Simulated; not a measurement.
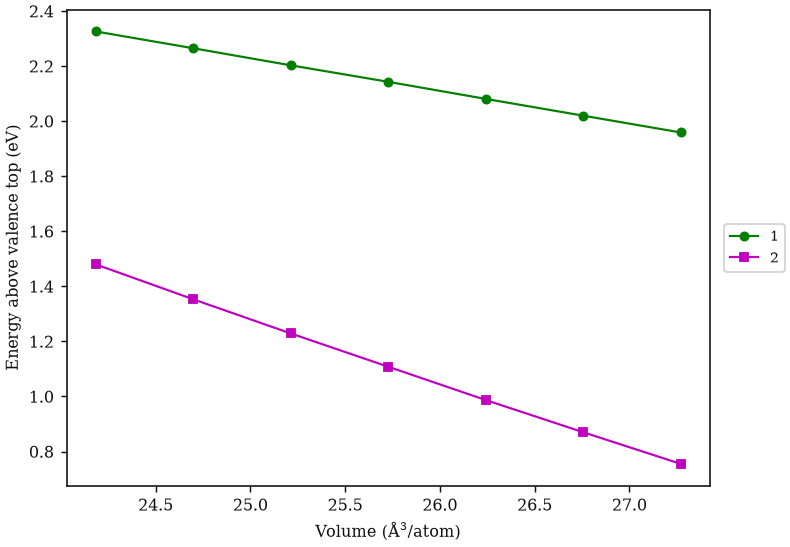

Lowest conduction level at each named k point, counted from the valence-band top at Γ. The curves are numbered.

System: wurtzite InP, space group P6_3mc (No. 186), 4 atoms in the cell. The cell is scaled at fixed shape and fractional positions. At 25.73 Å³/atom, a = 4.168 Å, c = 6.840 Å (hexagonal axes). Method: r2SCAN, built-in PAW, no spin polarisation, no spin-orbit coupling, 7×7×4 k mesh, 500 eV cutoff, Fermi-Dirac smearing of 0.05 eV.

**Which curve belongs to which k point: A and Γ?**

1 is A; 2 is Γ. Γ falls by 0.73 eV and A falls by 0.37 eV.

**Which of these conduction levels is lowest, and does that change?**

The lowest is the one at Γ, over the whole range, so among these points the gap stays direct.

Spin-orbit coupling is left out, which matters for In. The PAW data sets were made with another functional. LDA, GGA and most meta-GGA functionals understate gaps. The usual form of InP is zincblende.

Time and hardware: 7 timed runs behind this (r2SCAN single point; inputs of 4 atoms) took 6.8 to 8.8 s of wall time each (median 7 s), on one thread of Intel Xeon at 2.3 GHz. The hosts were shared, and the program was a development build.
